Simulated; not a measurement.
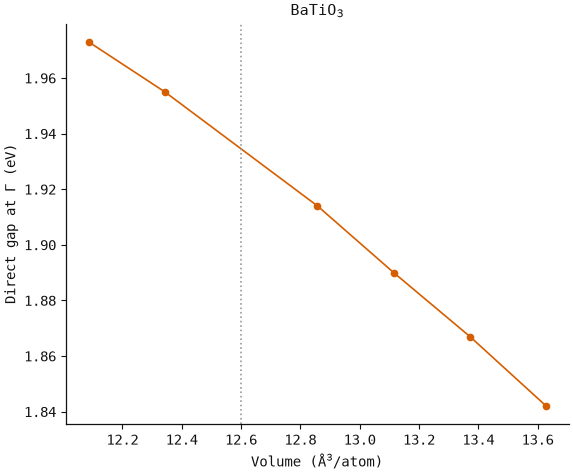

Direct gap at Γ. One run is left out (dotted line).

System: cubic perovskite-type BaTiO3, space group Pm-3m (No. 221), 5 atoms in the cell. The cell is scaled uniformly. PBE, built-in PAW, no spin polarisation, no spin-orbit coupling, 7×7×7 k mesh, 420 eV cutoff, Fermi-Dirac smearing of 0.05 eV.

```
       volume  Γ (eV)
12.09 Å³/atom    1.97
12.34 Å³/atom    1.96
12.86 Å³/atom    1.91
13.11 Å³/atom    1.89
13.37 Å³/atom    1.87
13.63 Å³/atom    1.84
```

Estimate the values at 12.60 Å³/atom.

A fit through the other points against the logarithm of the volume gives 1.93 eV at Γ (a straight line). The run itself gives 1.94 eV, within 0.01 eV of the estimate.

The smallest gap on the k mesh is 1.97, 1.96, 1.91, 1.87, 1.82, 1.78 and 1.73 eV in turn; it lies up to 0.11 eV under the lowest value plotted. LDA, GGA and most meta-GGA functionals understate gaps. BaTiO3 is cubic only at high temperature; at room temperature it is distorted. A mesh with an odd division misses points of the zone boundary, where a smaller gap can lie.

Wall times with 5 atoms in the input: PBE single point (6 runs), 1.3 to 1.7 s each; PBE band structure, 4.3 s. They ran on 2 threads of Arm Neoverse V1. Each time covers all that its run computed. The hosts were shared with other jobs. The program was a development build.
